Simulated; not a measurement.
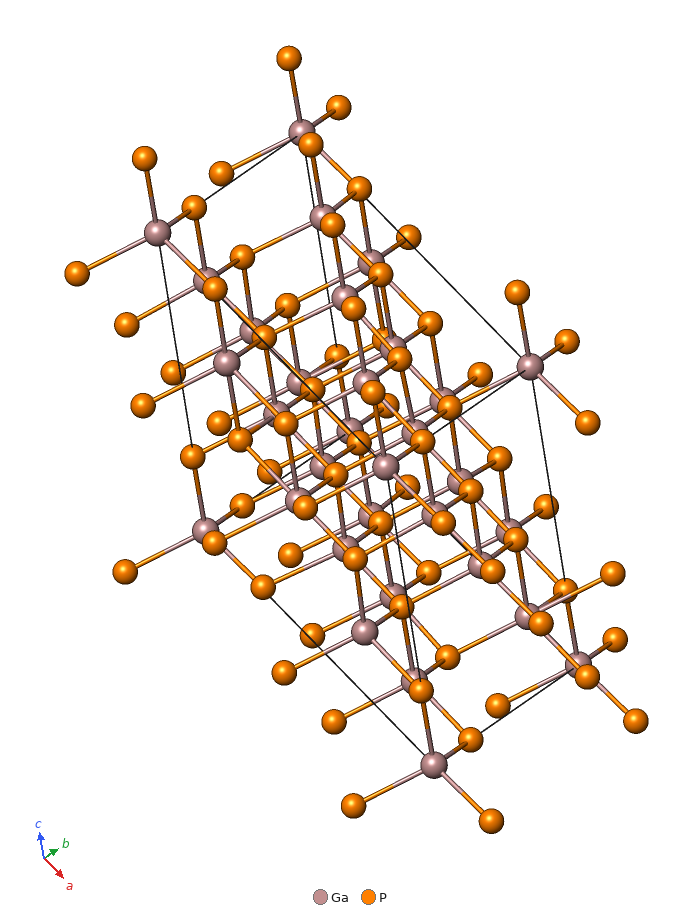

An orthographic ball-and-stick view of the structure, slightly off an axis. The frame is the simulation cell; atoms at its boundary are shown with their periodic copies. Some neighbours outside the box are added.

The cell is given by a = 9.54 Å, b = 9.54 Å, c = 9.54 Å, α = 109.47°, β = 109.47°, γ = 109.47°.

The composition is Ga$_{16}$P$_{17}$.

> Give the coordination environment of P.

Each P has four Ga in a tetrahedral arrangement at about 2.4 to 2.5 Å.

> What extended units do the bonds make?

The bonds build a three-dimensional framework.

Provenance: a structure listed in the Materials Project, repeated into a supercell with a point defect put in. The atoms were relaxed in a fixed cell with DFT PBE, scalar-relativistic, plane waves, PAW.

The PBE relaxation behind this (33 atoms in its input) took 1.9 min of wall time on 4 threads of Intel Xeon 6975P-C (Granite Rapids), with a peak memory of 2.7 GiB. The host was shared, so the time is rough. The program was a development build.
